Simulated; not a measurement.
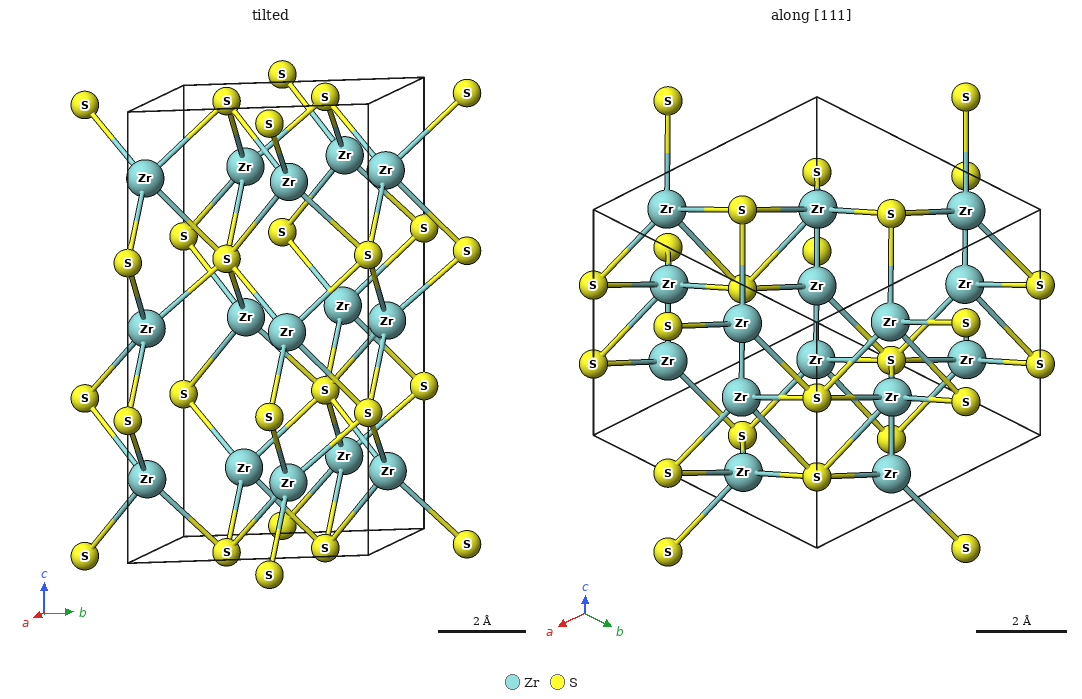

The structure above is drawn in ball-and-stick style and viewed slightly off an axis and along [111]. Atoms at the boundary of the conventional unit cell (the box) are drawn once for each face, edge or corner they touch. Some neighbours outside the box are added.

Describe the arrangement of the atoms.

- Composition: Zr3S2.
- Space group: R3 (No. 146). Lattice: rhombohedral (trigonal R).
- Content of the cell: 9 Zr, 6 S (Z = 3).
- About every Zr there are four S at about 2.5 to 2.7 Å. The coordination shell of S holds six Zr in a distorted trigonal prismatic arrangement at about 2.5 to 2.7 Å. Some metal-metal contacts may not be counted.
- The bonds build a three-dimensional framework.

Starting structure: a structure listed in the Materials Project. The cell was then strained or its atoms displaced on purpose. It was run through an electronic-structure code as a DFT input.

At this level of theory the run's own cell isn't at rest (forces up to 2.2 eV/Å), so its distances can differ from those at equilibrium, the more so the softer the solid.

Timing: the PBE single point behind this (5 atoms in its input) took 36 s on 2 threads of Arm Neoverse V1, with a peak memory of 0.85 GiB. Launch command: `dft run input.yaml --threads 2 --pin off --max-ram 5120MiB --backend cpu --events-out ev --progress --plain --runs-dir out`. The host was shared, and the program was a development build.
